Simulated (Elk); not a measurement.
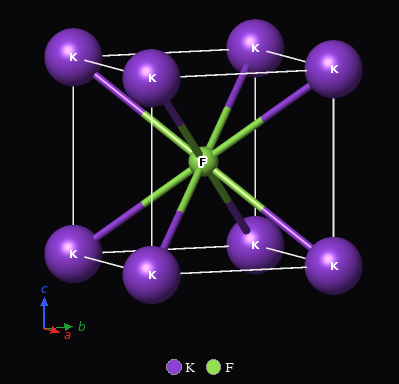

We look at a ball-and-stick model of the crystal slightly off an axis. The conventional unit cell is outlined; an atom on or near a face, edge or corner is repeated at each equivalent position.

Lattice: a = 3.302 Å, b = 3.302 Å, c = 3.302 Å, α = 90.00°, β = 90.00°, γ = 90.00°.

The bonds drawn are F–K up to 3.38 Å (cut-off distances).

**What composition does the cell have?**

KF. The cell holds 1 K, 1 F, counting shared atoms by their share.

**Determine the space group.**

Pm-3m (No. 221), with K on 1a and F on 1b.

**What are the neighbours of F?**

Eight K in a cubic arrangement at about 2.9 Å.

**Describe the connectivity.**

The bonds build a three-dimensional framework.

Provenance: a structure listed in the Materials Project. The cell was then strained or its atoms displaced on purpose. It was the input of a calculation with Elk.

Cost: the Elk run behind this (2 atoms in its input) took 6.4 s of wall time on one thread (processor not recorded). The command was `OMP_NUM_THREADS=1 elk`.
